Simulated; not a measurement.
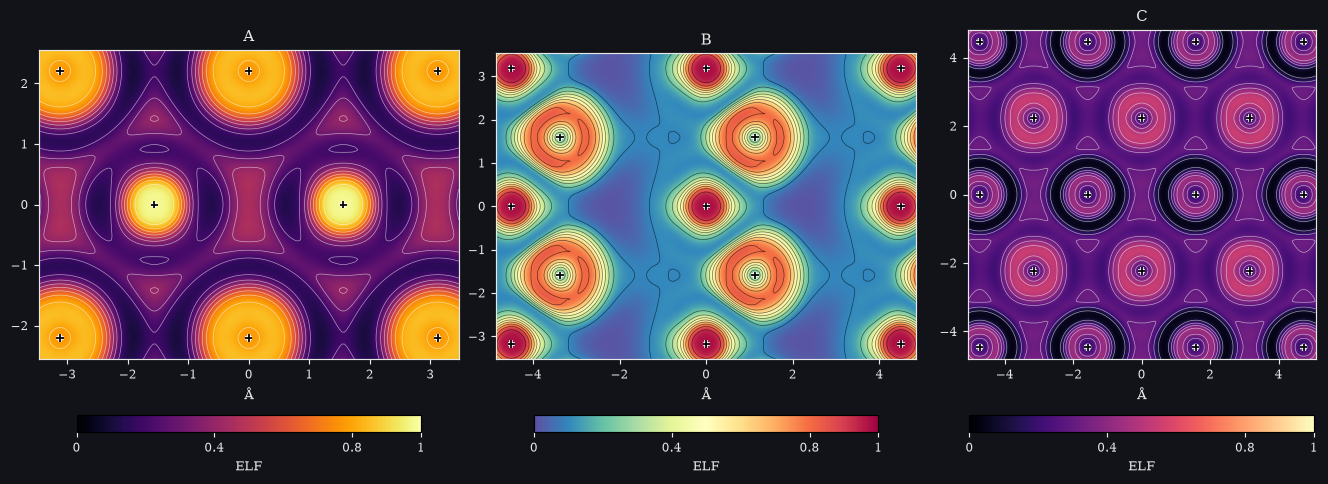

The ELF of 3 systems, each on a plane through atoms (crosses mark nuclei in the plane).

All numbers below come from an electronic-structure code, DFT, PBEsol, PAW with the program's default frozen-core files, scalar-relativistic.

System 1: CoO, the (101) plane of the conventional cell. Space group F-43m; computed pressure about −8 GPa in this cell; spin-polarised.

```
Co O
1.0
     4.49911    0.00000    0.00000
     0.00000    0.00000   -4.49911
     0.00000    4.49911    0.00000
Co O
4 4
Direct
  0.50000 0.50000 0.00000
  0.00000 0.50000 0.50000
  0.00000 0.00000 0.00000
  0.50000 0.00000 0.50000
  0.25000 0.75000 0.25000
  0.75000 0.75000 0.75000
  0.75000 0.25000 0.25000
  0.25000 0.25000 0.75000
```

System 2: HfCo, the (110) plane of the conventional cell. Space group Pm-3m; spin-polarised.

```yaml
crystal:
  lattice:
    - [3.12124, 0.00000, 0.00000]
    - [0.00000, 3.12124, 0.00000]
    - [0.00000, 0.00000, 3.12124]
  atoms:
    - { symbol: Hf, position: [0.50000, 0.50000, 0.50000] }
    - { symbol: Co, position: [0.00000, 0.00000, 0.00000] }
```

System 3: MgPd, the (110) plane of the conventional cell. Space group Pm-3m; a cell that goes back to a database of computed crystals (as listed there, or changed since), not necessarily the ambient phase.

```xyz
2
Lattice="3.1554 0.0000 0.0000 0.0000 3.1554 0.0000 0.0000 0.0000 3.1554" Properties=species:S:1:pos:R:3 pbc="T T T"
Mg    0.0000    0.0000    0.0000
Pd    1.5777    1.5777    1.5777
```

> Match each panel to its system.

Panel A is system 2, HfCo: the plane holds Hf and Co. Hf–Co (2.70 Å): the ELF is about 0.25 at the midpoint: no localised pair shows between them. Panel B is system 1, CoO: the plane holds Co and O. Co–O (1.95 Å): the ELF peaks at about 0.85 in the valence shell of O, 0.6 Å from its nucleus, and is about 0.15 at the midpoint; no localised pair shows between them. Panel C is system 3, MgPd: the plane holds Mg and Pd. Mg–Pd (2.73 Å): the ELF is about 0.30 at the midpoint: no shared electron pair shows on this line.

Time and hardware: 3 timed runs behind this (inputs of 2 atoms) took 8.7 to 25 s of wall time each, on one thread of Intel Xeon 6975P-C (Granite Rapids) or Intel Xeon Platinum 8259CL (Skylake/Cascade Lake), where recorded. Launch command of the longest: `dft run input.yaml --threads 1 --pin off --max-ram 3072MiB --backend cpu --events-out ev --progress --plain --runs-dir out`. Some hosts were shared, and the program was a development build.
